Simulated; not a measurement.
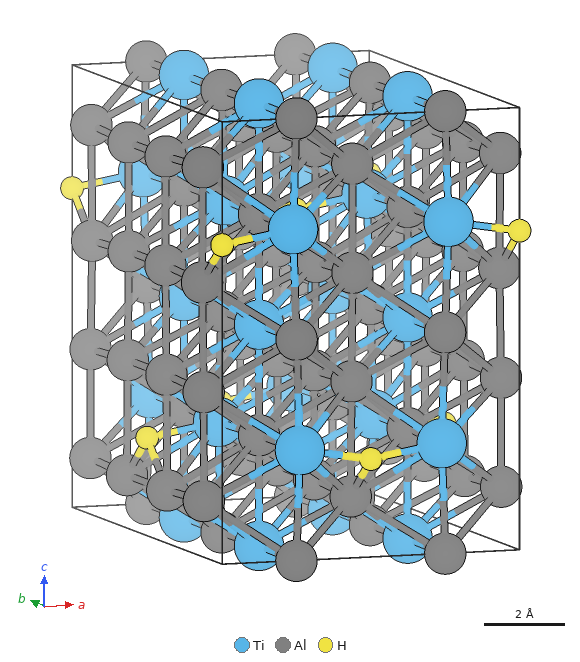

A ball-and-stick rendering, viewed slightly off an axis. Atoms at the boundary of the conventional unit cell (the box) are drawn once for each face, edge or corner they touch.

Cell dimensions are a = 7.96 Å, b = 11.26 Å, c = 11.26 Å, α = 90.00°, β = 90.00°, γ = 90.00°.

The composition is Ti4Al12H.

Question: To which lattice type does it belong?

Answer: Face-centred orthorhombic.

Question: What lies around H?

Answer: Each H has two Ti and two Al (about 1.9 Å to Ti, 1.9 Å to Al).

Question: In how many dimensions do the bonds extend?

Answer: The bonds build a three-dimensional framework.

The cell started as a structure listed in the Materials Project, repeated into a supercell with a point defect put in. Later steps of the study changed the cell or its atoms. The atoms were relaxed in a fixed cell with DFT PBE, scalar-relativistic, plane waves, PAW.

Timing: the PBE relaxation behind this (17 atoms in its input) needed 2.4 min on 4 threads of Intel Xeon at 2.5 GHz (Skylake/Cascade Lake), with a peak memory of 0.95 GiB. The host was shared, and the program was a development build.
